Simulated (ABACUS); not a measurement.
# A series of single points on Yb

System: Yb (Fm-3m, 1 atom in the cell).
Method: Kohn-Sham DFT of a periodic cell, PBE, PseudoDojo NC SR 0.4.1 PBE standard, lanthanides 3+ (f in core), spin-polarised (ABACUS 3.10.1).

The 7 runs differ only in the geometry, by an even scaling of the cell at fixed fractional positions. The structure derives from an entry of the Crystallography Open Database.

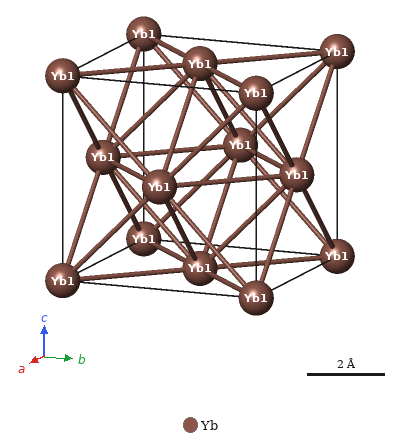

Figure 1. The structure of run 4 (ball-and-stick view of the cell 4 times as large as that of the calculation, set on its symmetry axes, seen slightly off an axis; atoms are numbered from 1 in the order of the input).

### Input file of run 4
```
INPUT_PARAMETERS
suffix              Yb
calculation         scf
basis_type          pw
pseudo_dir          ./
symmetry            1
dft_functional      pbe
ecutwfc             50
pseudo_rcut         10
nspin               2
nbands              10
ks_solver           dav
smearing_method     fd
smearing_sigma      0.00367493
scf_thr             1e-08
scf_nmax            100
mixing_type         broyden
mixing_beta         0.4
cal_force           1
cal_stress          1
kpar                4
```

### File STRU of run 4
```
ATOMIC_SPECIES
Yb 173.0540 Yb.upf

LATTICE_CONSTANT
1.8897261246

LATTICE_VECTORS
0.0000000000 2.7431000000 2.7431000000
2.7431000000 0.0000000000 2.7431000000
2.7431000000 2.7431000000 0.0000000000

ATOMIC_POSITIONS
Direct

Yb
0.0
1
0.0000000000 0.0000000000 0.0000000000 1 1 1 mag 0
```

### File KPT of run 4
```
K_POINTS
0
Gamma
8 8 8 0 0 0
```

Command:
```bash
OMP_NUM_THREADS=1 mpirun -np 4 abacus > log
```

Run 5 differs from it as follows:
```diff
-0.0000000000 2.7431000000 2.7431000000
-2.7431000000 0.0000000000 2.7431000000
-2.7431000000 2.7431000000 0.0000000000
+0.0000000000 2.7612667546 2.7612667546
+2.7612667546 0.0000000000 2.7612667546
+2.7612667546 2.7612667546 0.0000000000
```

### Results, with one run withheld

```csv
run,volume per atom (Å³),"free energy per atom, from the lowest run given (meV)",pressure (GPa)
1,38.805,0.00,−8.01
2,39.630,40.58,−8.31
3,40.456,82.58,−8.58
4,41.281,125.99,−8.82
5,42.107,?,?
6,42.933,216.00,−9.19
7,43.758,262.38,−9.34
```

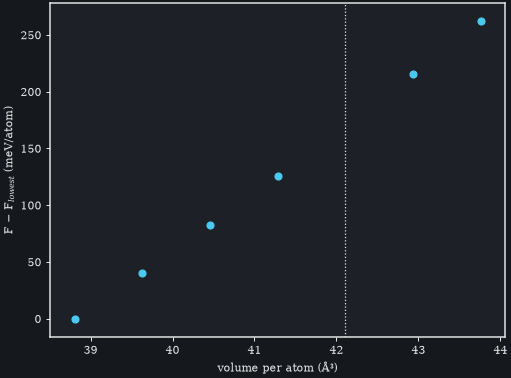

Figure 2. Free energy per atom of the runs given; the dotted line marks run 5.

What should run 5 give?

A cubic polynomial in V^(−2/3) (the Birch–Murnaghan form), fitted to the 6 runs given, misses them by at most 0.05 meV per atom. With x = V^(−2/3) − 0.08399 Å⁻², it reads F = 115.43 − 38813 x + 1.0449e+06 x² − 4.3184e+06 x³ (meV per atom). At run 5 it gives 170.48 meV per atom, and the run itself gives 170.48. The slope of the fit gives a pressure −dF/dV of −8.74 GPa there, and the run prints −9.02 GPa. The two needn't agree exactly: the fit is approximate, and the printed stress carries an error of its own. The fit has no minimum inside this range.

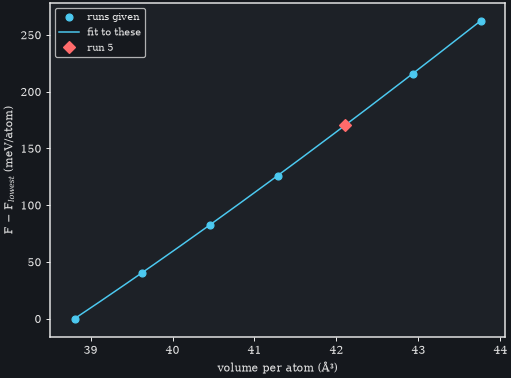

Figure 3. The fit and the withheld run.

### Some lines of the output (run 5)
```
[...]
 E_Fermi        0.4996037452         6.7974576770
 E_Fermi        0.4936818872         6.7168866648
 E_Fermi        0.4904805567         6.6733303289
 E_Fermi        0.4853803266         6.6039381389
 E_Fermi        0.4858604470         6.6104705124
 E_Fermi        0.4857999227         6.6096470363
 E_Fermi        0.4857018572         6.6083127869
 E_Fermi        0.4856874537         6.6081168179
 E_KS(sigma->0) -93.1338297855       -1267.1507616444
 E_Fermi        0.4857237657         6.6086108677
 final etot is -1267.1595728 eV
 EFERMI = 6.6086108677 eV
 TOTAL-PRESSURE: -90.182059 KBAR
 !FINAL_ETOT_IS -1267.1595728312581741 eV
```

Notes: Points of doubt noted for this run: f electrons in core.

Cost: 7 timed runs behind this (PBE equation of state) took 5.4 to 6.4 s of wall time each (median 5.8 s), on 4 MPI ranks of Intel Xeon 6975P-C (Granite Rapids). The hosts were shared with other jobs, which can slow a run.
